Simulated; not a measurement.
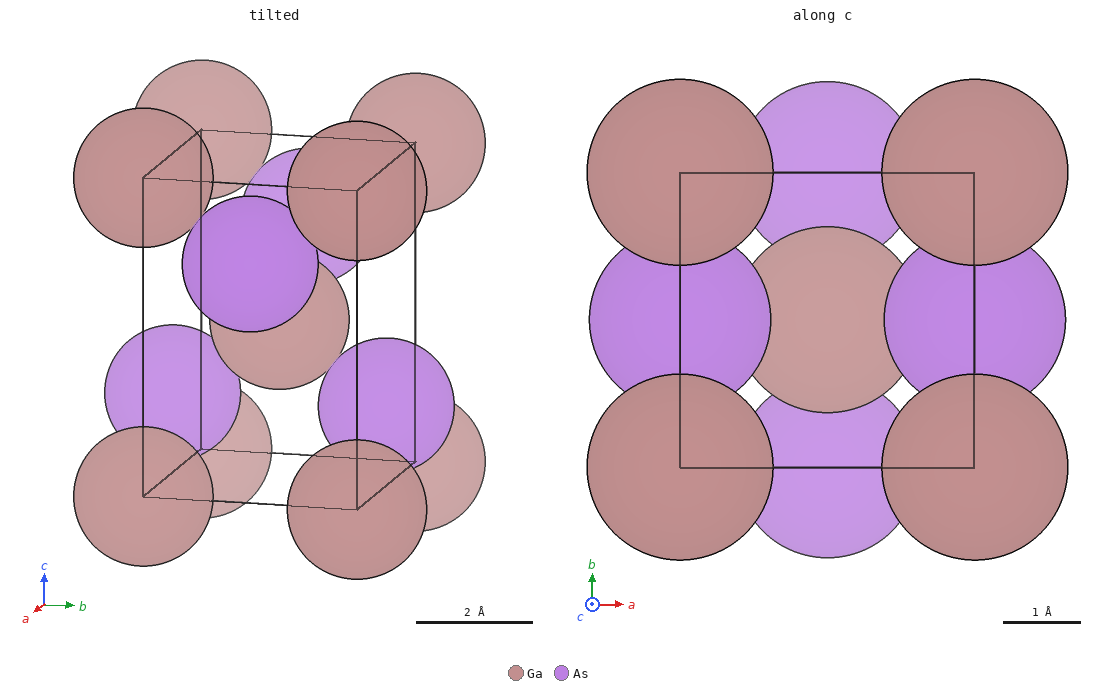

Space-filling representation of a periodic structure, projected slightly off an axis and along the c axis. Thin lines show the conventional unit cell, with boundary atoms drawn in all their periodic places.

GaAs, space group I-4m2 (No. 119), a = 3.84 Å, b = 3.84 Å, c = 5.67 Å, α = 90.00°, β = 90.00°, γ = 90.00°.

All computed values are from the program, DFT, PBE, plane waves, PAW. Settings: 420 eV cutoff, k-points about 0.25 Å⁻¹ apart, Fermi-Dirac smearing of 0.02 eV, no spin polarisation.

Question: What is the electronic character?

Answer: A semiconductor at this level, with a gap of 1.02 eV, direct.

Question: What is the computed pressure?

Answer: The computed pressure is 10.4 GPa (compressed: it would expand). The stress isn't hydrostatic: its largest component is 11.4 GPa in size.

The starting point was a structure as deposited in the Crystallography Open Database. The cell was then strained or its atoms displaced on purpose. A calculation with the program used it as input.

At this level of theory the cell isn't at rest (compressed, at 10 GPa), so its distances can differ from those at equilibrium, the more so the softer the solid.

Timing: the PBE single point behind this (2 atoms in its input) took 1.1 s (wall time) on 4 threads of Intel Xeon Platinum 8488C (Sapphire Rapids), with a peak memory of 0.43 GiB. The command was `dft run input.yaml --threads 4 --pin off --max-ram 5529MiB --backend cpu --events-out ev --progress --plain --runs-dir out`. The host was shared, so the time is rough. The program was a development build.
